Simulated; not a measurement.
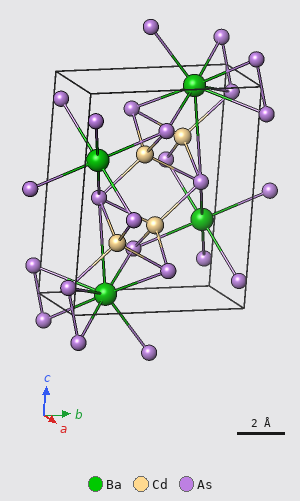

Starting frame of a dynamics run of a 14-atom cell of Ba₂Cd₂As₃ (set up in C2/m). Style: ball-and-stick. Shown: the simulation cell, slightly off an axis. Bonds to atoms that aren't drawn are left out.

Method: DFT, PAW plane waves, PBE.

The input:
```yaml
crystal:
  lattice:
    - [1.3e-07, 4.580979, 1.0e-07]
    - [8.65768993, -2.29048975, -5.0e-08]
    - [-1.00718693, 2.29048975, -10.28678295]
  atoms:
    - { symbol: Ba, position: [0.26893, 0.86953, 0.33167] }
    - { symbol: Ba, position: [0.73107, 0.13047, 0.66833] }
    - { symbol: Ba, position: [0.39225, 0.73694, 0.95244] }
    - { symbol: Ba, position: [0.60775, 0.26306, 0.04756] }
    - { symbol: Cd, position: [0.04089, 0.76657, 0.68479] }
    - { symbol: Cd, position: [0.95911, 0.23343, 0.31521] }
    - { symbol: Cd, position: [0.41066, 0.47289, 0.65157] }
    - { symbol: Cd, position: [0.58934, 0.52711, 0.34843] }
    - { symbol: As, position: [0.0722, 0.02698, 0.88258] }
    - { symbol: As, position: [0.9278, 0.97302, 0.11742] }
    - { symbol: As, position: [0.15243, 0.50454, 0.19968] }
    - { symbol: As, position: [0.84757, 0.49546, 0.80032] }
    - { symbol: As, position: [0.38406, 0.22939, 0.46127] }
    - { symbol: As, position: [0.61594, 0.77061, 0.53873] }
kpoints:
  mp_grid: { grid: [3, 2, 2] }
magnetization:
  spin_polarized: false
scf:
  occupations: { method: gaussian, width: 0.1 }
hamiltonian:
  pseudopotentials: { kind: paw }
  xc: pbe
basis:
  ecutwfc: 420
md:
  timestep: 2.0
  n_steps: 30
  ensemble: nve
  temperature: 1200.0
  initial_velocities: maxwell_boltzmann
  seed: 505588
```

Launched with:
```bash
dft run input.yaml --threads 2 --pin off --max-ram 2560MiB --backend cpu --events-out ev --progress --plain --runs-dir out
```

What does the trajectory do?

Answer. The mean temperature in the second half is 488 K (standard deviation 157 K). The potential energy is still drifting at the end, so the run hasn't reached equilibrium. The potential energy in the second half lies on average 85.5 meV per atom above the first frame. Root-mean-square distances from the starting positions over the second half, with the common drift of all atoms taken out: As 0.22 Å, Ba 0.19 Å, Cd 0.18 Å. The run lasts only 60 fs, too short to tell vibration from diffusion. The total energy stays between 0 and 0.063 meV per atom of its start. A straight-line fit has a slope that amounts to +0.074 meV per atom over 60 fs (under 0.1 % of the mean kinetic energy), and the ripple about it is under 0.1 % of the kinetic energy's fluctuation. With a drift under 2 % and a ripple under 7 %, the integration is accurate.

Along the run (each row but the first and the last is the mean over the interval that it begins):

```csv
time (fs),potential energy (meV/atom),T (K)
0.0,0.0,1200
10.0,13.6,1087
20.0,35.2,907
30.0,61.5,688
40.0,86.4,481
50.0,103.8,336
60.0,109.5,288
```

The paths of the atoms, magnified 2 times:

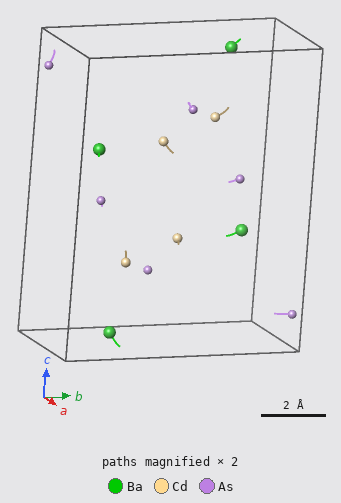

Cost: 6.9 min on 2 threads of Arm Neoverse V1, on a shared host, peak memory 1.2 GiB.
